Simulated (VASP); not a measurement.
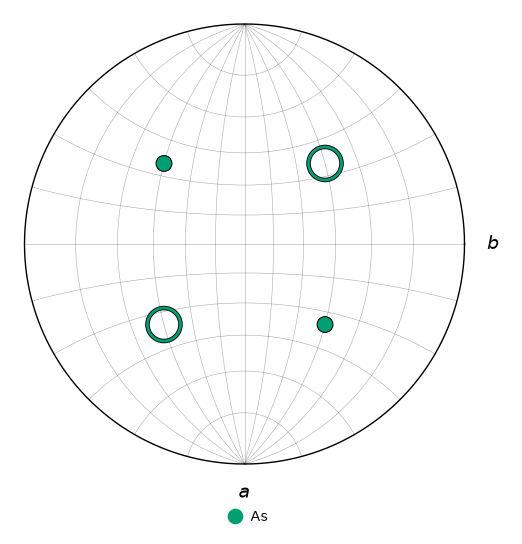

Crystal: AlAs, an entry of the Crystallography Open Database, as set up for an electronic-structure calculation. Directions from one aluminium atom at (0, 0, 0) to its bonded neighbours, in stereographic projection down c (filled: above the plane of the page or in it, open: below). All values are computed from the atomic coordinates in the standard setting (tolerance 0.002 Å).

Neighbours are counted up to 2.93 Å for As.

```yaml
crystal:
  lattice:
    - [5.66080, 0.00000, 0.00000]
    - [0.00000, 5.66080, 0.00000]
    - [0.00000, 0.00000, 5.66080]
  atoms:
    - { symbol: As, position: [0.25000, 0.25000, 0.25000] }
    - { symbol: Al, position: [0.00000, 0.00000, 0.00000] }
    - { symbol: As, position: [0.25000, 0.75000, 0.75000] }
    - { symbol: Al, position: [0.00000, 0.50000, 0.50000] }
    - { symbol: As, position: [0.75000, 0.25000, 0.75000] }
    - { symbol: Al, position: [0.50000, 0.00000, 0.50000] }
    - { symbol: As, position: [0.75000, 0.75000, 0.25000] }
    - { symbol: Al, position: [0.50000, 0.50000, 0.00000] }
```

Q: How many neighbours are there, and at what angles?

A: 4: 4 As at 2.45 Å. Angles between bonds: 109° (6×).

Q: What is the site's symmetry in the crystal?

A: Point group -43m (Td), order 24: three −4 axes, four threefold axes, six mirror planes. In F-43m (No. 216) this is Wyckoff position 4a.

The PBEsol single point behind this (2 atoms in its input) took 8.3 s of wall time on one MPI rank of Intel Xeon 6975P-C (Granite Rapids). Launch command: `mpirun -np 1 vasp_std > vasp.out`. The host was shared with other jobs.
